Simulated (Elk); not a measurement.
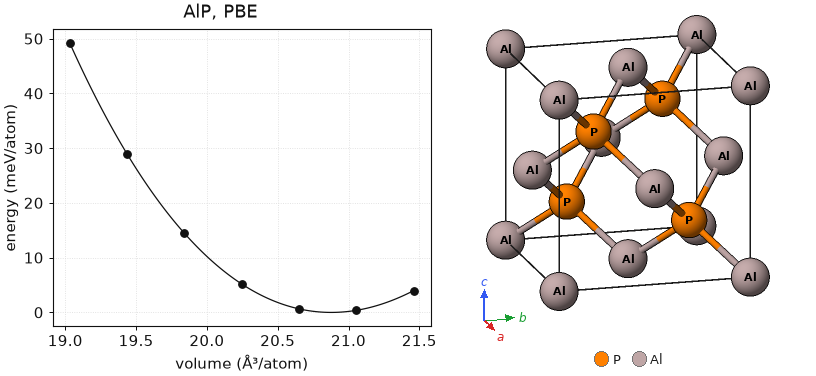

The picture above shows the energy against volume for AlP, space group F-43m (No. 216). The conventional cell is drawn beside the plot.

The given structure:
```xyz
2
Lattice="0.0000 2.7255 2.7255 2.7255 0.0000 2.7255 2.7255 2.7255 0.0000" Properties=species:S:1:pos:R:3 pbc="T T T"
P     4.0882    4.0882    4.0882
Al    0.0000    0.0000    0.0000
```

Computed with Elk 11.2.3 (patched build): all-electron LAPW DFT, no spin polarisation; energies at scaled volumes of the given cell, shape and fractions fixed, counted from the fit's minimum, third-order Birch-Murnaghan fit. Level: PBE.

| setting | value |
| --- | --- |
| k mesh | 8×8×8 |
| occupations | Fermi–Dirac |
| smearing width | 0.05 eV |
| potentials | APW+lo converged |
| program settings | rgkmax 10 |

This calculation gives: equilibrium volume 20.88 Å³/atom and bulk modulus 82.5 GPa.

Now P is replaced by As on all its sites, which gives AlAs in the same structure. What happens?

The equilibrium volume rises from 20.88 to 23.50 Å³/atom (+13 %) and the bulk modulus falls from 82.5 to 67.2 GPa (−19 %).

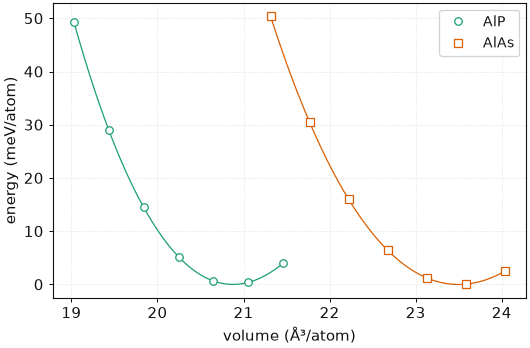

The two results together.

V0 and the bulk modulus come from third-order Birch–Murnaghan fits.

Wall-clock times with 2 atoms in the input: PBE equation of state, 10 min; PBE single point, 11 min. They ran on 4 threads of Arm Neoverse V1. Launch command: `OMP_NUM_THREADS=4 elk`. The times give a sense of scale, and aren't a controlled comparison. The hosts were shared, so the times are rough.
